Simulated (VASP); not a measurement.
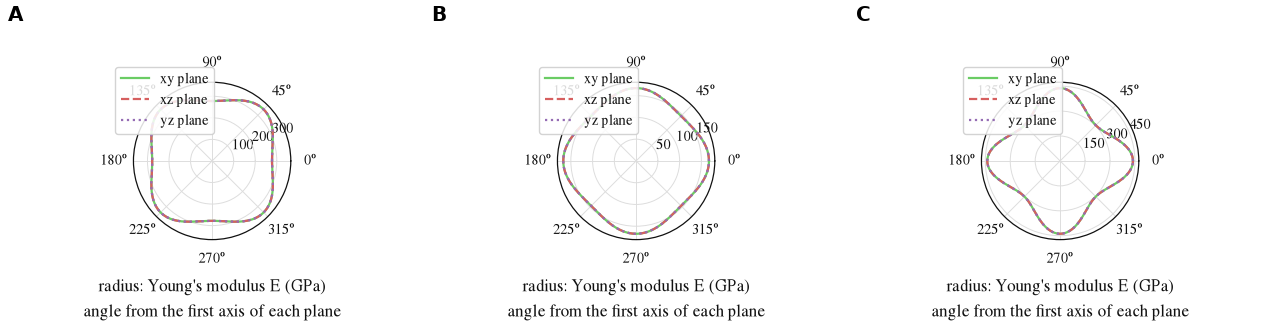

Each panel shows the Young's modulus as a function of direction in the xy, xz and yz planes for one of these solids: KTaO₃, Pm-3m (No. 221), 12.8 Å³/atom; MgO, Fm-3m (No. 225), 9.2 Å³/atom; SrO, Fm-3m (No. 225), 17.3 Å³/atom.

Computed with VASP 6.6.1: plane-wave DFT, no spin polarisation; elastic constants in Voigt order on the axes of the given cell. Level: r2SCAN.

> Which panel belongs to which solid?

A is MgO (E along x, y, z: 278, 278, 278 GPa); B is SrO (E along x, y, z: 167, 167, 167 GPa); C is KTaO₃ (E along x, y, z: 438, 438, 438 GPa).

Timing: 3 timed runs behind this (r2SCAN elastic-constant) needed 30 to 89 min of wall time each, on one MPI rank of various AMD EPYC and Intel Xeon processors. Shared hosts.
